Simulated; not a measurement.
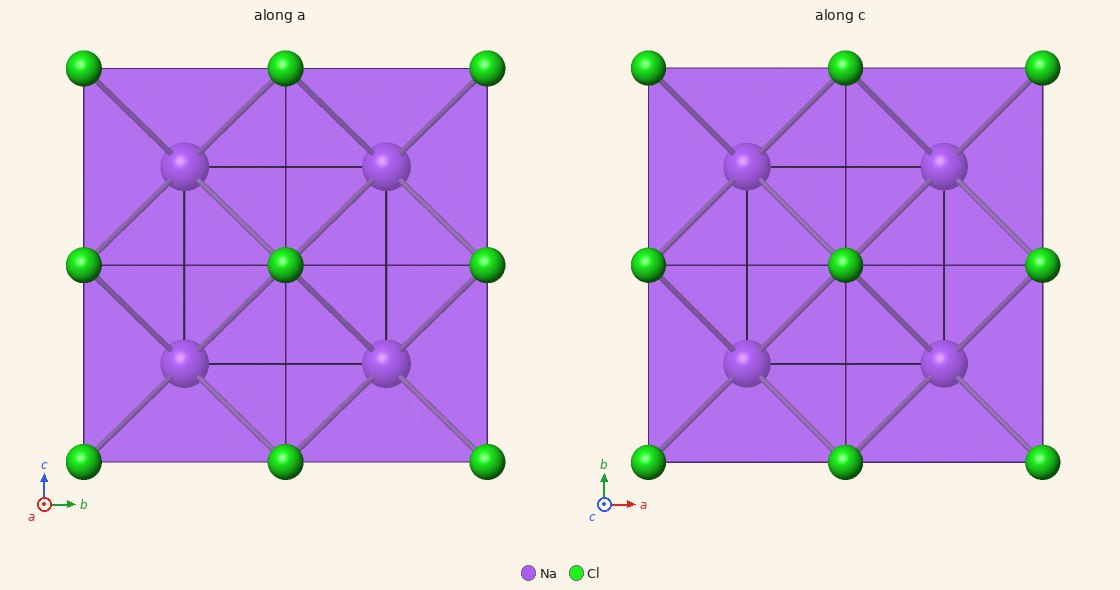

View along the a axis and along the c axis, drawn as a polyhedral model. Thin lines show the simulation cell, with boundary atoms drawn in all their periodic places. Some atoms of the next cells are drawn as well.

Input file:
```yaml
crystal:
  lattice:
    - [3.50219, 0.0, 0.0]
    - [0.0, 3.50219, 0.0]
    - [0.0, 0.0, 3.41463525]
  atoms:
    - { symbol: Na, position: [0.0, 0.0, 0.0] }
    - { symbol: Cl, position: [0.5, 0.5, 0.5] }
basis:
  ecutwfc: 420
kpoints:
  mp_grid: { grid: [6, 6, 6] }
hamiltonian:
  xc: pbe
scf:
  occupations: { method: gaussian, width: 0.05 }
output:
  forces: true
  stress: true
  eigenvalues: true
```

Method used: unnamed code, DFT PBE, scalar-relativistic, plane waves, PAW. It ran with a basis cut at 420 eV, the zone sampled with 6×6×6 points, Gaussian smearing of 0.05 eV, no spin polarisation.

Does it come out as a metal, or with a gap?

Answer. An insulator at this level, with a gap of 3.95 eV on the k-mesh (the true edges may lie between mesh points, so the gap can be somewhat smaller).

Give the pressure and its sign.

Answer. The computed pressure is 0.8 GPa (compressed: it would expand). The stress isn't hydrostatic: its largest component is 2.2 GPa in size.

Its origin is a structure listed in the Materials Project. The cell was then strained or its atoms displaced on purpose. It went into a calculation with the program.

Time and hardware: the PBE single point behind this (2 atoms in its input) took 0.83 s (wall time) on one thread (processor not recorded). The program was a development build.
